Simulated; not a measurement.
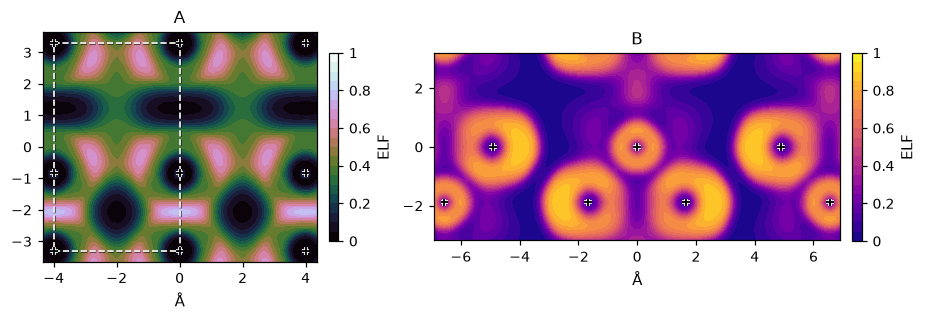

The ELF of 2 systems, each on a plane through atoms (crosses mark nuclei in the plane).

Level of theory: DFT PBEsol, scalar-relativistic, plane waves, PAW.

System 1: MoSe$_{2}$, the (110) plane of the conventional cell. Space group P6₃/mmc; computed without spin polarisation.

System 2: Ge, the (100) plane of the conventional cell. Space group P6₃/mmc; a cell that goes back to a database of computed crystals (as listed there, or changed since), not necessarily the ambient phase.

```xyz
4
Lattice="3.9986 0.0000 0.0000 -1.9993 3.4629 0.0000 0.0000 0.0000 6.5921" Properties=species:S:1:pos:R:3 pbc="T T T"
Ge    1.9993    1.1543    0.4138
Ge    0.0000    2.3086    3.7099
Ge    1.9993    1.1543    2.8822
Ge    0.0000    2.3086    6.1782
```

> Which map belongs to which system?

Panel A is system 2, Ge: the plane holds Ge. Ge–Ge (2.47 Å): the ELF peaks at about 0.75 between the atoms. Panel B is system 1, MoSe$_{2}$: the plane holds Mo and Se. Mo–Se (2.52 Å): the ELF is about 0.50 at the midpoint.

Cost: of two timed runs behind this (PBEsol cell relaxation; inputs of 4 to 6 atoms), the shorter took 24 s of wall time and the longer 38 s, on 1 to 2 threads of Intel Xeon 6975P-C (Granite Rapids) or Intel Xeon Platinum 8259CL (Skylake/Cascade Lake). The hosts were shared, so the times are rough. The program was a development build.
